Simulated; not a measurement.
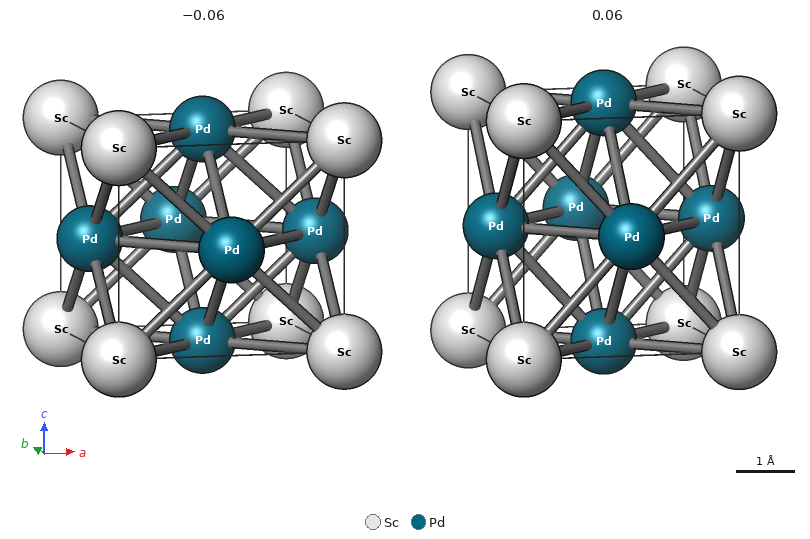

Crystalline ScPd₃ (set up in Pm-3m), under uniaxial strain along c (a, b relaxed, atoms fixed by symmetry), with energies (extrapolated to zero smearing) counted from the relaxed crystal, which is the row at zero. The picture shows the first and the last member. The picture is a ball-and-stick view of the cell of the calculation, seen slightly off an axis.

Computed with an electronic-structure code: DFT PBEsol, scalar-relativistic, plane waves, PAW. Set-up: plane-wave cutoff 420 eV; k-point mesh 14 × 14 × 14; occupations gaussian; smearing width 0.1 eV; no spin polarisation; force threshold 0.008 eV/Å.

| strain | energy (meV/atom) | a (Å) | c (Å) |
| --- | --- | --- | --- |
| −0.06 | 20.22 | 4.044 | 3.706 |
| −0.04 | ? | ? | ? |
| −0.02 | 2.16 | 3.973 | 3.864 |
| 0.0 | 0.00 | 3.943 | 3.943 |
| 0.02 | 2.33 | 3.913 | 4.022 |
| 0.04 | 9.05 | 3.887 | 4.101 |
| 0.06 | 20.10 | 3.863 | 4.179 |

Question: One row is withheld. What does the calculation give there?

Answer: A parabola through three neighbouring rows (−0.06, −0.02, 0.0) gives, with Lagrange weights, (0.3333)(20.22) + (1.0000)(2.16) + (−0.3333)(0.00) = 8.90 meV/atom. The calculation gives 8.83 meV/atom (a = 4.007 Å, c = 3.785 Å). The estimate is 0.07 meV/atom too high. From the first member to the last: Pd–Sc 2.859 → 2.732 Å, Pd–Pd 2.859 → 2.732 Å, Pd–Pd 2.743 → 2.846 Å.

The whole series:

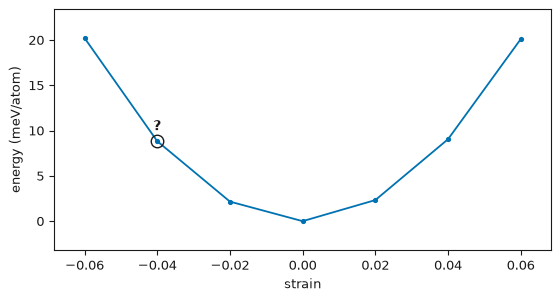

Whether another phase lies lower wasn't checked.

Wall-clock times with 4 atoms in the input, where recorded: PBEsol single point, 7.4 s on one thread of Intel Xeon Platinum 8488C (Sapphire Rapids); PBEsol cell relaxation (6 runs), 2.6 to 3.3 min each on one thread of Arm Neoverse V1. Launch command: `dft run input.yaml --threads 1 --pin off --max-ram 2560MiB --backend cpu --events-out ev --progress --plain --runs-dir out`. Each time covers all that its run computed. The hosts were shared with other jobs. The program was a development build.
